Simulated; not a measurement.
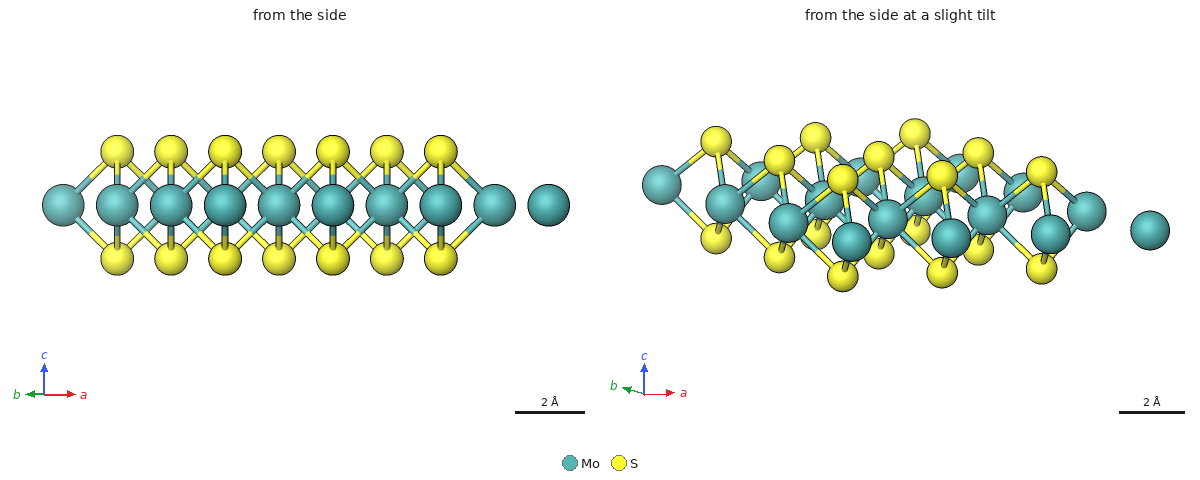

A ball-and-stick picture of a periodic sheet, seen from the side and from the side at a slight tilt. The surface normal points up in side views; the vacuum is left out. 3×3 cells are drawn in the plane, with atoms at the edges repeated.

The cell holds 1 Mo, 2 S.

> Which elements lie outermost on each side?

The top face ends in S, the bottom face in S. The two faces are alike.

> What height do the atoms span?

About 3.1 Å from the lowest to the highest atom.

> Write the layer sequence, upper face first.

Three planes: S / Mo / S.

> Describe the coordination and connectivity.

The Mo atoms are each bonded to six S in a trigonal prismatic arrangement at about 2.4 Å. The neighbours of S are three Mo in a trigonal pyramidal arrangement at about 2.4 Å. Some metal-metal contacts may not be counted. The contacts within bonding distance build MoS2 layers parallel to the surface.

It goes back to a structure based on an entry of the Materials Project. The structure drawn was relaxed with the program, DFT PBEsol, scalar-relativistic, plane waves, PAW.

Time and hardware: a run of the PBEsol cell relaxation behind this (3 atoms in its input) needed 41 s (wall time) on one thread of AMD EPYC 7R43 (Zen 3), with a peak memory of 0.47 GiB. The host was shared, so the time is rough. The program was a development build.
